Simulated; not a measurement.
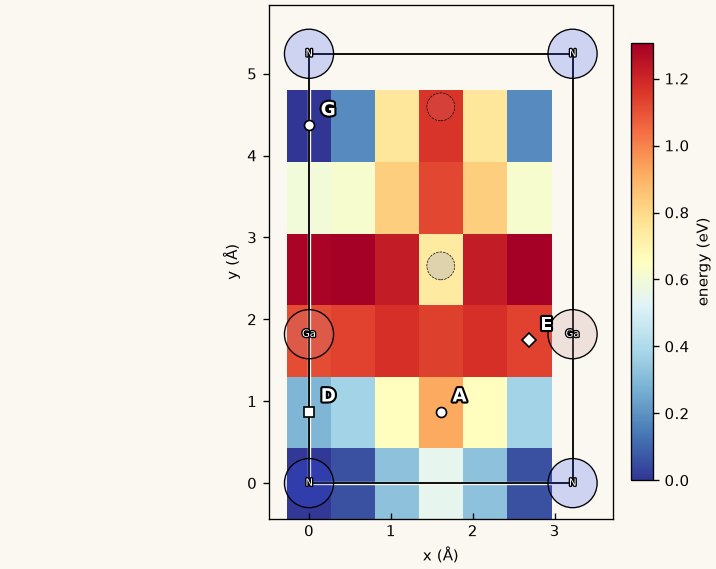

Si on a GaN(100) slab cut from the P6_3mc phase, its upper half relaxed before the scan (16 atoms of substrate and one adsorbate in a 2 × 1 cell). Si is moved over the surface cell; relaxed at each place: the height of the adsorbate's atoms; substrate rigid; the origin of the map has the adsorbate above N15. Places are given modulo a cell vector. The map is drawn in real space over the plane of the surface. Grid: 6 × 6 points; 24 points were computed and 12 follow by symmetry. Places are given in fractions of the 1 × 1 surface cell. Energies: eV, counted from the lowest grid point. Energies and slopes of some neighbouring points disagree (a jump in structure or state, or too coarse a mesh). The magnetic moment jumps between some neighbouring points. Method: DFT PBE, scalar-relativistic, plane waves, PAW. Settings: cutoff 420 eV, k-mesh 4×5×1, gaussian smearing 0.05 eV, spin-polarised.

In the figure: one coloured cell a grid point, labelled circles for the atoms of the top layer and small ones for the second layer, the outline of one cell of the plane, lettered points.

Rank the lettered points by energy, lowest first.

Answer. G (0.00 eV), D (0.29 eV), A (0.92 eV), E (1.14 eV).

PAW datasets: the set soft_1.

Timing: the run behind this (17 atoms in its input) took 60 min of wall time on 4 threads of Arm Neoverse V2. The command was `dft run input.yaml --threads 4 --pin off --max-ram 12288MiB --backend cpu --events-out ev --progress --plain --runs-dir out`. The host was shared with other jobs. The program was a development build.
